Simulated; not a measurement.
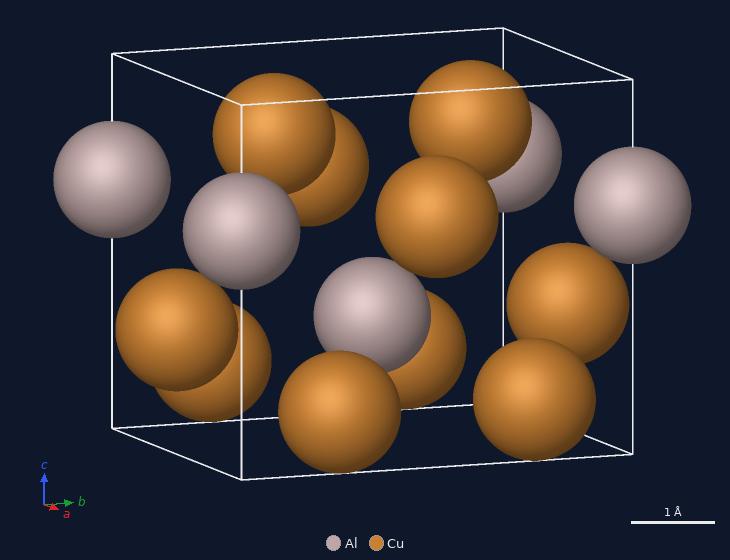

A spheres-only rendering, viewed slightly off an axis. The conventional unit cell is outlined; an atom on or near a face, edge or corner is repeated at each equivalent position.

AlCu₃, space group Pmmn (No. 59), a = 4.18 Å, b = 5.12 Å, c = 4.61 Å, α = 90.00°, β = 90.00°, γ = 90.00°.

The calculation used an electronic-structure code, DFT PBEsol, scalar-relativistic, plane waves, PAW, with a kinetic-energy cutoff of 420 eV, a 10×8×10 grid in reciprocal space, Gaussian smearing of 0.15 eV, no spin polarisation.

### Classify it as metallic or gapped, with the value.

No gap: in this calculation bands cross the Fermi level.

### How far is the cell from zero pressure?

The computed pressure is -4.1 GPa (stretched: it would shrink). The stress isn't hydrostatic: its largest component is 6.8 GPa in size.

It goes back to a structure listed in the Materials Project. The cell was then strained or its atoms displaced on purpose. A calculation with the program used it as input.

At this level of theory the cell isn't at rest (stretched, at -4 GPa), so its distances can differ from those at equilibrium, the more so the softer the solid.

Run time: the PBEsol single point behind this (8 atoms in its input) took 27 s on 2 threads of Intel Xeon Platinum 8375C (Ice Lake), with a peak memory of 1.1 GiB. The command was `dft run input.yaml --threads 2 --pin off --max-ram 5120MiB --backend cpu --events-out ev --progress --plain --runs-dir out`. The host was shared, and the program was a development build.
